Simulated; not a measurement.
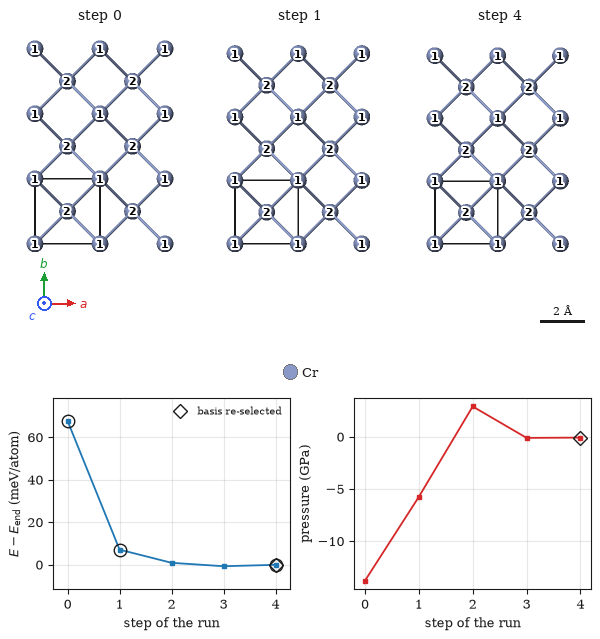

Frames of a relaxation of crystalline Cr (set up in Im-3m) (coarse preliminary run), marked on the history of the run. A ball-and-stick model of the cell of the calculation, repeated 2 × 3 × 1 with one cell outlined, seen along the c axis.

Computed with an electronic-structure code, DFT PBE, scalar-relativistic, plane waves, PAW.

The input:
```yaml
crystal:
  lattice:
    - [2.9688993551, 0.0, 0.0]
    - [0.0, 2.9688993551, 0.0]
    - [0.0, 0.0, 2.9688993551]
  atoms:
    - { symbol: Cr, position: [0.0, 0.0, 0.0], spin: -1.83 }
    - { symbol: Cr, position: [0.5, 0.5, 0.5], spin: 1.83 }
basis:
  ecutwfc: 420
kpoints:
  mp_grid: { grid: [6, 6, 6] }
hamiltonian:
  xc: pbe
scf:
  occupations: { method: gaussian, width: 0.1 }
output:
  forces: true
  stress: true
  eigenvalues: true
  populations: true
magnetization:
  spin_polarized: true
relax:
  adjacent_minimum: "off"
  f_tol: 0.05
  max_steps: 80
  cell: { stress_tol: 0.5 }
```

Launched with:
```bash
dft run input.yaml --threads 1 --pin off --max-ram 2560MiB --backend cpu --events-out ev --progress --plain --runs-dir out
```

> What happens along the run?

Over 3 accepted moves (4 points after the start) the energy falls by 67.7 meV per atom. All forces vanish by symmetry, so only the cell relaxes. Pressure: −13.78 GPa at the start and −0.07 GPa at the end. The SCF was repeated once at an unchanged geometry on a basis and grid sized afresh for the cell, which shifted the energy by 0.7 meV per atom at most. The atoms keep their places relative to the cell (all moves are under 0.005 Å). Cell: a = b = c 2.969 → 2.864 Å (−3.6 %). Volume −10.3 %. Near-neighbour distances that change, for instance: Cr1–Cr2 2.571 → 2.480 Å. The space group stays Im-3m (No. 229). Energy changes below include the shifts from bases selected anew. From step 0 to 1: volume −7.2 %, energy −60.6 meV per atom. From step 1 to 4: volume −3.3 %, energy −7.1 meV per atom.

```json
{"step": "0", "E − E(0), meV/atom": "0.00", "pressure, GPa": "-13.78", "volume, Å³/atom": "13.084", "note": ""}
{"step": "1", "E − E(0), meV/atom": "-60.57", "pressure, GPa": "-5.75", "volume, Å³/atom": "12.141", "note": ""}
{"step": "2", "E − E(0), meV/atom": "-66.77", "pressure, GPa": "2.91", "volume, Å³/atom": "11.546", "note": ""}
{"step": "3", "E − E(0), meV/atom": "-68.38", "pressure, GPa": "-0.10", "volume, Å³/atom": "11.740", "note": ""}
{"step": "4", "E − E(0), meV/atom": "-67.72", "pressure, GPa": "-0.07", "volume, Å³/atom": "11.740", "note": "same geometry, new basis"}
```

Run time: a run of the PBE cell relaxation behind this (2 atoms in its input) took 4 s on one thread of Intel Xeon 6975P-C (Granite Rapids). The host was shared, so the time is rough. The program was a development build.
